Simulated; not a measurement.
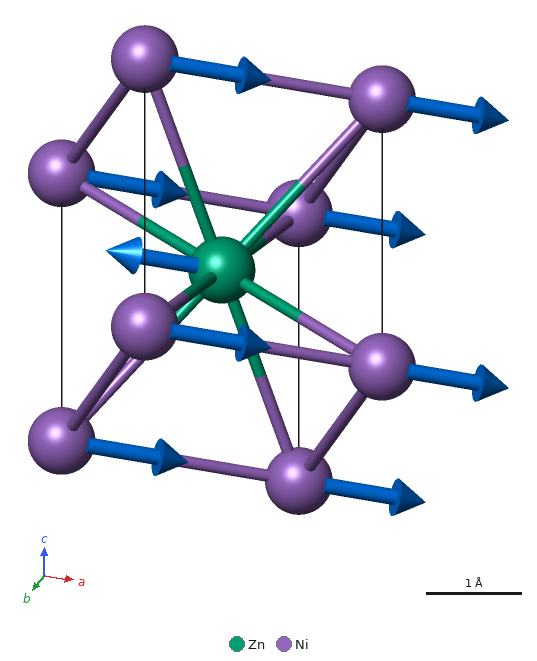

The lowest optical mode of crystalline ZnNi, space group P4/mmm (No. 123), at the zone centre. The blue arrows give the relative displacements of the atoms. Style: ball-and-stick. Shown: the cell of the calculation, from a free direction.

These are results of DFT PBEsol, scalar-relativistic, plane waves, PAW, not measurements.

The input:
```yaml
crystal:
  lattice:
    - [2.6641622369, 0.0, 0.0]
    - [0.0, 2.6641622369, 0.0]
    - [0.0, 0.0, 3.2355365755]
  atoms:
    - { symbol: Zn, position: [0.5, 0.5, 0.5] }
    - { symbol: Ni, position: [0.0, 0.0, 0.0] }
basis:
  ecutwfc: 420
kpoints:
  mp_grid: { grid: [16, 16, 14] }
hamiltonian:
  xc: pbesol
scf:
  occupations: { method: fermi_dirac, width: 0.15 }
output:
  eigenvalues: true
phonons:
  method: dfpt
  eigenvectors: true
```

Run as
```bash
dft run input.yaml --threads 1 --pin off --max-ram 3072MiB --backend cpu --events-out ev --progress --plain --runs-dir out
```

The frequencies depend somewhat on the k-mesh and the smearing.

Is this crystal at a minimum with respect to the drawn distortion?

Yes: this softest mode has a real frequency, and so have all others here. That speaks for this wave vector alone: the rest of the zone wasn't checked in this run. This is the E_u mode (doubly degenerate; one member of the set is drawn) at 223 cm⁻¹, the lowest optical level, infrared-active by symmetry. The Ni sublattice moves against the Zn sublattice, along a; the kinetic energy is shared as Ni 53 %, Zn 47 %. The crystal is a metal, so free carriers screen the infrared response.

Limits of the set-up: an element that often carries a moment was run without spin polarisation.

Cost: a run of the PBEsol phonon calculation behind this took 2.2 min (wall time) on one thread of Arm Neoverse V2, with a peak memory of 1.2 GiB. The host was shared with other jobs. The program was a development build.
